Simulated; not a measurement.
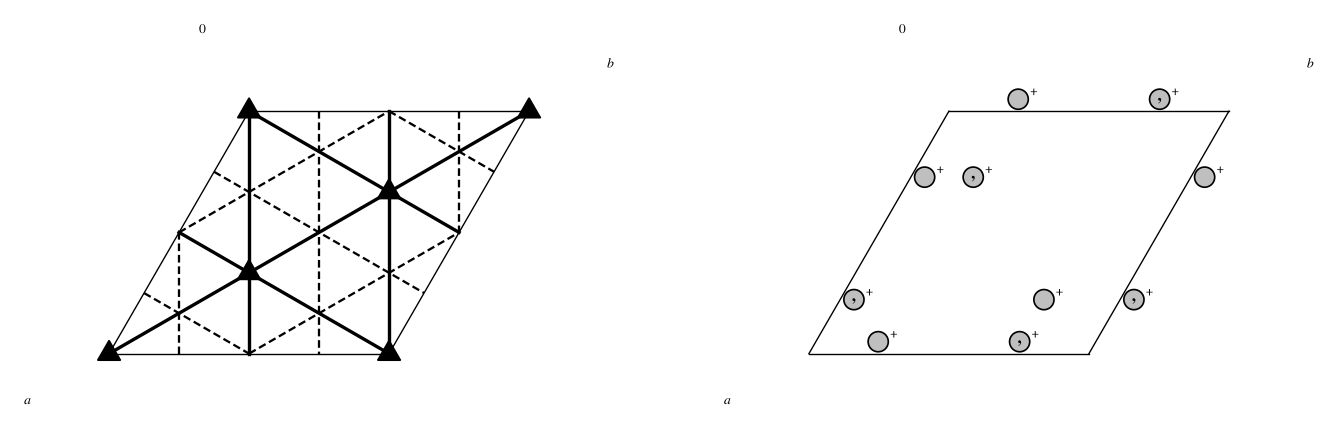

Symmetry elements (left) and general positions (right) of a space group, projected down c, computed from the operations of a computed or model structure of composition Cd2SeS.

Graphical symbols as in the International Tables (origin upper left, heights as fractions; handed screw axes are marked by their printed symbols).

A circle is a general position, a comma marks the mirror image, + and − with a fraction give the height (along the projection axis: ½+ is ½ plus the coordinate, − is its negative), and a split circle stands for two positions above each other.

Question: Give the Hermann–Mauguin symbol and number.

Answer: P3m1, No. 156; primitive trigonal (hexagonal lattice), point group 3m, 6 general positions a cell.

Question: List the elements shown.

Answer: 3 axes along c at (0, 0), (1/3, 2/3), (2/3, 1/3); mirror planes holding c and [1 2 0] or [2 1 0] or [−1 1 0]; in-plane glide planes holding c and [1 2 0] or [2 1 0] or [−1 1 0]. Heights repeat every half period; positions are (a, b) fractions, modulo 1.

Question: Write the general positions (in any order).

Answer: x, y, z
−y, x−y, z
−x+y, −x, z
−y, −x, z
−x+y, y, z
x, x−y, z

The calculation behind this (4 atoms in its input) needed 68 s of wall time on one thread of Intel Xeon Platinum 8488C (Sapphire Rapids), with a peak memory of 0.67 GiB. The command was `dft run input.yaml --threads 1 --pin off --max-ram 2560MiB --backend cpu --events-out ev --progress --plain --runs-dir out`. The host was shared, and the program was a development build.
